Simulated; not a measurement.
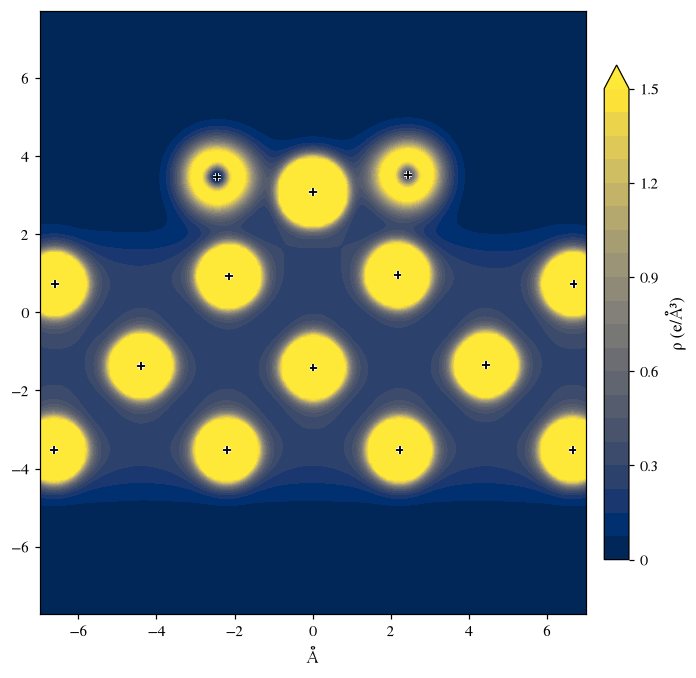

The valence electron density on a plane through atoms (crosses mark nuclei in the plane).

All numbers below come from DFT PBE+D3(BJ), scalar-relativistic, plane waves, PAW.

Candidates:
A. HfMo$_{27}$Cl$_{4}$ (slab), a = 8.13 Å, b = 8.13 Å, c = 25.11 Å, α = 90.00°, β = 90.00°, γ = 109.47°. Computed without spin polarisation.
B. Mo (slab), a = 8.13 Å, b = 8.13 Å, c = 20.43 Å, α = 90.00°, β = 90.00°, γ = 109.47°. Computed without spin polarisation.

**Which system is this?**

Candidate A: HfMo$_{27}$Cl$_{4}$ on the (110) plane of the calculation cell, a cut from vacuum to vacuum, which holds Mo, Hf and Cl. Hf–Cl (2.48 Å): the density is about 0.47 e/Å³ at the midpoint. Mo–Cl (2.58 Å): ρ is about 0.37 e/Å³ halfway.

Run times: of two timed runs behind this, the shorter took 55 s of wall time and the longer 68 s, on 8 threads of Arm Neoverse V1 or Intel Xeon Platinum 8488C (Sapphire Rapids). Shared hosts; development build.
